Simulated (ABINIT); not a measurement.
**Run report: MgTe, geometry relaxation (part 1 of 3)**

- system: MgTe (4 atoms in the cell)
- method: Kohn-Sham DFT of a periodic cell, LDA, JTH PAW LDA v2.0, no spin polarisation (ABINIT 10.8.3)

The structure derives from an entry of the Crystallography Open Database.

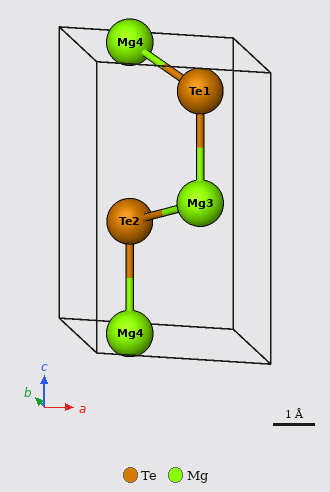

Figure 1. The structure as given in the input (ball-and-stick view of the cell of the calculation, seen slightly off an axis; atoms are numbered from 1 in the order of the input). Near neighbours in the crystal (not all of them lie inside the picture): Te has 4 Mg at 2.74 to 2.82 Å; Mg has 4 Te at 2.74 to 2.82 Å.

**Summary**

| quantity | value |
| --- | --- |
| outcome | converged |
| space group (tolerance 0.01 Å) | P6₃mc (186) |
| electrons treated | 32 |
| free energy | −3917.3633 eV |
| Fermi energy | −2.911 eV |
| gap on the k-point mesh | 2.40 eV |
| pressure | 0.02 GPa |
| final volume | 129.44 Å³ |
| largest force (length of the vector) at the end | 0.025 eV/Å |
| final cell | a = 4.519 Å, b = 4.519 Å, c = 7.318 Å, α = 90.00°, β = 90.00°, γ = 120.00° |
| hardware | 1 thread of AMD EPYC (Zen 3), 64 GiB of memory available, shared host |
| wall time | 7.2 min |
| peak memory | 0.17 GiB |

**Input**
```
# Pseudopotentials
pp_dirpath "./"
pseudos "Te.LDA_PW-JTH.xml, Mg.LDA_PW-JTH.xml"

# Structure
acell 3*1.0
rprim
     8.5415620833     0.0000000000     0.0000000000
    -4.2707810417     7.3972097521     0.0000000000
     0.0000000000     0.0000000000    13.8516924935
ntypat 2
znucl 52 12
natom 4
typat 1 1 2 2
xcart
     2.2600000002     1.3048116082     6.4870500000
    -0.0000000002     2.6096232169     2.8220500000
     2.2600000002     1.3048116082     3.6650000000
    -0.0000000002     2.6096232169     0.0000000000 Angstrom
chkprim 0
chksymtnons 0
tolsym 1.0e-6

# Plane-wave basis
ecut 19.0
pawecutdg 38.0

# k points
kptopt 1
ngkpt 7 7 4
nshiftk 1
shiftk 0.0 0.0 0.0

# Exchange and correlation
ixc 7

# Bands and occupations
nband 20
occopt 3
tsmear 0.05 eV

# SCF cycle
nstep 100
tolvrs 1.0e-9

# Output
iomode 3
prtwf 0
prtden 0
prteig 0
prtebands 0
enunit 1

# Relaxation
ionmov 2
ntime 60
tolmxf 0.0005
optcell 2
dilatmx 1.08
ecutsm 0.5
```

Run as:
```bash
abinit run.abi > log 2>&1
```

**Output**
```
.Version 10.8.3 of ABINIT
 Symmetries : space group P6_3 m c (#186); Bravais hP (primitive hexag.)
================================================================================
 Values of the parameters that define the memory need of the present run
     intxc =       0    ionmov =       2      iscf =      17    lmnmax =       8
     lnmax =       4     mgfft =      60  mpssoang =       2    mqgrid =    4152
     natom =       4  nloc_mem =       2    nspden =       1   nspinor =       1
    nsppol =       1      nsym =      12    n1xccc =       1    ntypat =       2
    occopt =       3   xclevel =       1
       mpw =        4397          nfft =       96000          nkpt =          24
 PAW method is used; the additional fine FFT grid is defined by:
   mgfftf=        90    nfftf =    262440
================================================================================
================================================================================

--------------------------------------------------------------------------------
------------- Echo of variables that govern the present computation ------------
--------------------------------------------------------------------------------
 -outvars: echo values of preprocessed input variables --------
            acell      1.0000000000E+00  1.0000000000E+00  1.0000000000E+00 Bohr
              amu      1.27600000E+02  2.43050000E+01
          chkprim           0
      chksymtnons           0
          dilatmx      1.08000000E+00
             ecut      1.90000000E+01 Hartree
           ecutsm      5.00000000E-01 Hartree
           enunit           1
           ionmov           2
              ixc           7
         kptrlatt        7    0    0      0    7    0      0    0    4
          kptrlen      5.54067700E+01
            natom           4
            nband          20
            ngfft          40      40      60
          ngfftdg          54      54      90
             nkpt          24
            nstep         100
             nsym          12
            ntime          60
           ntypat           2
           occopt           3
          optcell           2
        pawecutdg      3.80000000E+01 Hartree
           prtden           0
        prtebands           0
           prteig           0
            prtwf           0
            rprim      8.5415620833E+00  0.0000000000E+00  0.0000000000E+00
                      -4.2707810417E+00  7.3972097521E+00  0.0000000000E+00
                       0.0000000000E+00  0.0000000000E+00  1.3851692493E+01
          spgroup         186
           tolmxf      5.00000000E-04
           tolsym      1.00000000E-06
           tolvrs      1.00000000E-09
           tsmear      1.83746611E-03 Hartree
            typat      1  1  2  2
           useylm           1
           xangst      2.2599999992E+00  1.3048116088E+00  6.4870499975E+00
                       7.6331667927E-10  2.6096232163E+00  2.8220500000E+00
                       2.2599999992E+00  1.3048116088E+00  3.6649999975E+00
                       7.6331667927E-10  2.6096232163E+00  0.0000000000E+00
            xcart      4.2707810431E+00  2.4657365866E+00  1.2258747860E+01
                       1.4424594712E-09  4.9314731706E+00  5.3329016136E+00
                       4.2707810431E+00  2.4657365866E+00  6.9258462467E+00
                       1.4424594712E-09  4.9314731706E+00  0.0000000000E+00
             xred      6.6666666701E-01  3.3333333367E-01  8.8500000026E-01
                       3.3333333368E-01  6.6666666701E-01  3.8500000026E-01
                       6.6666666701E-01  3.3333333367E-01  5.0000000000E-01
                       3.3333333368E-01  6.6666666701E-01  0.0000000000E+00
            znucl       52.00000   12.00000

================================================================================

 chkinp: Checking input parameters for consistency.

================================================================================
== DATASET  1 ==================================================================

--- !DatasetInfo
iteration_state: {dtset: 1, }
dimensions: {natom: 4, nkpt: 24, mband: 20, nsppol: 1, nspinor: 1, nspden: 1, mpw: 4397, }
cutoff_energies: {ecut:  19.0, pawecutdg:  38.0, }
electrons: {nelect:   3.20000000E+01, charge:   0.00000000E+00, occopt:   3.00000000E+00, tsmear:   1.83746611E-03, }
meta: {optdriver: 0, ionmov: 2, optcell: 2, iscf: 17, paral_kgb: 0, }
...

 Exchange-correlation functional for the present dataset will be:
  LDA: Perdew-Wang 92 LSD fit to Ceperley-Alder data - ixc=7
  J.P.Perdew and Y.Wang, PRB 45, 13244 (1992)

 Real(R)+Recip(G) space primitive vectors, cartesian coordinates (Bohr,Bohr^-1):
 R(1)=  8.5415621  0.0000000  0.0000000  G(1)=  0.1170746  0.0675931  0.0000000
 R(2)= -4.2707810  7.3972098  0.0000000  G(2)=  0.0000000  0.1351861  0.0000000
 R(3)=  0.0000000  0.0000000 13.8516925  G(3)=  0.0000000  0.0000000  0.0721933
 Unit cell volume ucvol=  8.7520155E+02 bohr^3
 Angles (23,13,12)=  9.00000000E+01  9.00000000E+01  1.20000000E+02 degrees

 Coarse grid specifications (used for wave-functions):

 getcut: wavevector=  0.0000  0.0000  0.0000  ngfft=  40  40  60
         ecut(hartree)=     22.162   => boxcut(ratio)=   2.04401

 Fine grid specifications (used for densities):

 getcut: wavevector=  0.0000  0.0000  0.0000  ngfft=  54  54  90
         ecut(hartree)=     44.323   => boxcut(ratio)=   2.10996

--- Pseudopotential description ------------------------------------------------
- pspini: atom type   1  psp file is ./Te.LDA_PW-JTH.xml
 Pseudopotential format is: paw10
 basis_size (lnmax)=  4 (lmn_size=  8), orbitals=   0   0   1   1
 Spheres core radius: rc_sph= 2.31107438
 Shapefunction is SIN type: shapef(r)=[sin(pi*r/rshp)/(pi*r/rshp)]**2
 Radius for shape functions =  2.10488624
 Compensation charge density is not taken into account in XC energy/potential

- pspini: atom type   2  psp file is ./Mg.LDA_PW-JTH.xml
 Pseudopotential format is: paw10
 basis_size (lnmax)=  4 (lmn_size=  8), orbitals=   0   0   1   1
 Spheres core radius: rc_sph= 1.90157919
 Shapefunction is SIN type: shapef(r)=[sin(pi*r/rshp)/(pi*r/rshp)]**2
 Radius for shape functions =  1.70710089
 Compensation charge density is not taken into account in XC energy/potential

   7.67416951E+03                                ecore*ucvol(ha*bohr**3)
--------------------------------------------------------------------------------

================================================================================

=== [ionmov= 2] Broyden-Fletcher-Goldfarb-Shanno method (forces)
================================================================================

--- Iteration: ( 1/60) Internal Cycle: (1/1)
--------------------------------------------------------------------------------

---SELF-CONSISTENT-FIELD CONVERGENCE--------------------------------------------

--- !BeginCycle
iteration_state: {dtset: 1, itime: 1, icycle: 1, }
solver: {iscf: 17, nstep: 100, nline: 4, wfoptalg: 10, }
tolerances: {tolvrs: 1.00E-09, }
...

     iter   Etot(hartree)      deltaE(h)  residm     nres2
 ETOT  1  -143.10819363826    -1.431E+02 2.190E+00 3.208E+00
 ETOT  2  -143.96808075798    -8.599E-01 1.855E-02 1.144E+00
 ETOT  3  -143.96043905112     7.642E-03 4.505E-03 2.052E-01
 ETOT  4  -143.95994909774     4.900E-04 2.917E-03 1.669E-02
 ETOT  5  -143.95995786187    -8.764E-06 1.156E-03 1.248E-03
 ETOT  6  -143.95996684596    -8.984E-06 5.828E-04 1.126E-04
 ETOT  7  -143.95996734448    -4.985E-07 1.257E-04 2.843E-05
 ETOT  8  -143.95996761011    -2.656E-07 7.808E-05 1.692E-06
 ETOT  9  -143.95996761089    -7.765E-10 7.986E-05 4.651E-08
 ETOT 10  -143.95996761091    -1.711E-11 7.994E-05 4.056E-09
 ETOT 11  -143.95996761091    -6.025E-12 7.537E-05 2.815E-10

 At SCF step   11       nres2   =  2.81E-10 < tolvrs=  1.00E-09 =>converged.

 Cartesian components of stress tensor (hartree/bohr^3)
  sigma(1 1)= -1.26514789E-05  sigma(3 2)=  0.00000000E+00
  sigma(2 2)= -1.26514788E-05  sigma(3 1)=  0.00000000E+00
  sigma(3 3)=  2.81151785E-05  sigma(2 1)=  6.76339895E-14

--- !ResultsGS
iteration_state: {dtset: 1, itime: 1, icycle: 1, }
comment   : Summary of ground state results
lattice_vectors:
- [  8.5415621,   0.0000000,   0.0000000, ]
- [ -4.2707810,   7.3972098,   0.0000000, ]
- [  0.0000000,   0.0000000,  13.8516925, ]
lattice_lengths: [   8.54156,    8.54156,   13.85169, ]
lattice_angles: [ 90.000,  90.000, 120.000, ] # degrees, (23, 13, 12)
lattice_volume:   8.7520155E+02
convergence: {deltae: -6.025E-12, res2:  2.815E-10, residm:  7.537E-05, diffor: null, }
etotal    :  -1.43959968E+02
entropy   :   0.00000000E+00
fermie    :  -1.05906491E-01
cartesian_stress_tensor: # hartree/bohr^3
- [ -1.26514789E-05,   6.76339895E-14,   0.00000000E+00, ]
- [  6.76339895E-14,  -1.26514788E-05,   0.00000000E+00, ]
- [  0.00000000E+00,   0.00000000E+00,   2.81151785E-05, ]
pressure_GPa:  -2.7579E-02
xred      :
- [  6.6667E-01,   3.3333E-01,   8.8500E-01, Te]
- [  3.3333E-01,   6.6667E-01,   3.8500E-01, Te]
- [  6.6667E-01,   3.3333E-01,   5.0000E-01, Mg]
- [  3.3333E-01,   6.6667E-01,   0.0000E+00, Mg]
cartesian_forces: # hartree/bohr
- [ -0.00000000E+00,   7.28016458E-29,  -4.34837984E-03, ]
- [ -0.00000000E+00,   7.28016458E-29,  -4.34837984E-03, ]
- [  1.26096149E-28,   2.91206583E-28,   4.34837984E-03, ]
- [ -1.26096149E-28,  -4.36809875E-28,   4.34837984E-03, ]
force_length_stats: {min:   4.34837984E-03, max:   4.34837984E-03, mean:   4.34837984E-03, }
...

 Integrated electronic density in atomic spheres:
 ------------------------------------------------
 Atom  Sphere_radius  Integrated_density
    1        2.31107          3.25679462
    2        2.31107          3.25679462
    3        1.90158          8.22000692
    4        1.90158          8.22000692

---OUTPUT-----------------------------------------------------------------------

 Cartesian coordinates (xcart) [bohr]
  4.27078104310913E+00  2.46573658656070E+00  1.22587478603681E+01
  1.44245947116387E-09  4.93147317059403E+00  5.33290161361806E+00
  4.27078104310913E+00  2.46573658656070E+00  6.92584624675000E+00
  1.44245947116387E-09  4.93147317059403E+00  0.00000000000000E+00
 Reduced coordinates (xred)
  6.66666667010277E-01  3.33333333674998E-01  8.85000000261380E-01
  3.33333333676944E-01  6.66666667008331E-01  3.85000000261380E-01
  6.66666667010277E-01  3.33333333674998E-01  5.00000000000000E-01
  3.33333333676944E-01  6.66666667008331E-01  0.00000000000000E+00
 Cartesian forces (fcart) [Ha/bohr]; max,rms= 4.34838E-03 2.51054E-03 (free atoms)
 -0.00000000000000E+00  7.28016458473405E-29 -4.34837983738213E-03
 -0.00000000000000E+00  7.28016458473405E-29 -4.34837983738213E-03
  1.26096149481552E-28  2.91206583390214E-28  4.34837983738213E-03
 -1.26096149481552E-28 -4.36809875084895E-28  4.34837983738213E-03
 Gradient of E wrt nuclear positions in reduced coordinates (gred)
  0.00000000000000E+00 -5.38529044630877E-28  6.02324203523528E-02
  0.00000000000000E+00 -5.38529044630877E-28  6.02324203523528E-02
 -1.07705808926175E-27 -1.61558713389263E-27 -6.02324203523528E-02
  1.07705808926175E-27  2.69264522315439E-27 -6.02324203523528E-02
 Scale of Primitive Cell (acell) [bohr]
  1.00000000000000E+00  1.00000000000000E+00  1.00000000000000E+00
 Real space primitive translations (rprimd) [bohr]
  8.54156208330000E+00  0.00000000000000E+00  0.00000000000000E+00
 -4.27078104170000E+00  7.39720975210000E+00  0.00000000000000E+00
  0.00000000000000E+00  0.00000000000000E+00  1.38516924935000E+01
 Unitary Cell Volume (ucvol) [Bohr^3]=  8.75201547865585E+02
 Angles (23,13,12)= [degrees]
  9.00000000000000E+01  9.00000000000000E+01  1.20000000000424E+02
 Lengths [Bohr]
  8.54156208330000E+00  8.54156208329059E+00  1.38516924935000E+01
 Stress tensor in cartesian coordinates (strten) [Ha/bohr^3]
 -1.26514789025919E-05  6.76339894851343E-14  0.00000000000000E+00
  6.76339894851343E-14 -1.26514787950980E-05  0.00000000000000E+00
  0.00000000000000E+00  0.00000000000000E+00  2.81151784929622E-05
 Total energy (etotal) [Ha]= -1.43959967610911E+02

--- Iteration: ( 2/60) Internal Cycle: (1/1)
--------------------------------------------------------------------------------

---SELF-CONSISTENT-FIELD CONVERGENCE--------------------------------------------

--- !BeginCycle
iteration_state: {dtset: 1, itime: 2, icycle: 1, }
solver: {iscf: 17, nstep: 100, nline: 4, wfoptalg: 10, }
tolerances: {tolvrs: 1.00E-09, }
...

     iter   Etot(hartree)      deltaE(h)  residm     nres2
 ETOT  1  -143.96009424543    -1.440E+02 9.844E-04 1.227E-02
 ETOT  2  -143.96007251340     2.173E-05 3.875E-05 1.509E-03
 ETOT  3  -143.96006669460     5.819E-06 5.339E-05 3.547E-05
 ETOT  4  -143.96006660045     9.415E-08 2.261E-05 4.266E-06
 ETOT  5  -143.96006660314    -2.690E-09 3.089E-05 1.132E-06
 ETOT  6  -143.96006660132     1.820E-09 1.265E-05 6.017E-08
 ETOT  7  -143.96006660148    -1.591E-10 1.720E-05 1.837E-08
 ETOT  8  -143.96006660149    -1.182E-11 6.885E-06 7.184E-10

 At SCF step    8       nres2   =  7.18E-10 < tolvrs=  1.00E-09 =>converged.

 Cartesian components of stress tensor (hartree/bohr^3)
  sigma(1 1)= -1.04533302E-05  sigma(3 2)=  0.00000000E+00
  sigma(2 2)= -1.04533301E-05  sigma(3 1)=  0.00000000E+00
  sigma(3 3)=  2.42747083E-05  sigma(2 1)=  6.76613673E-14
```
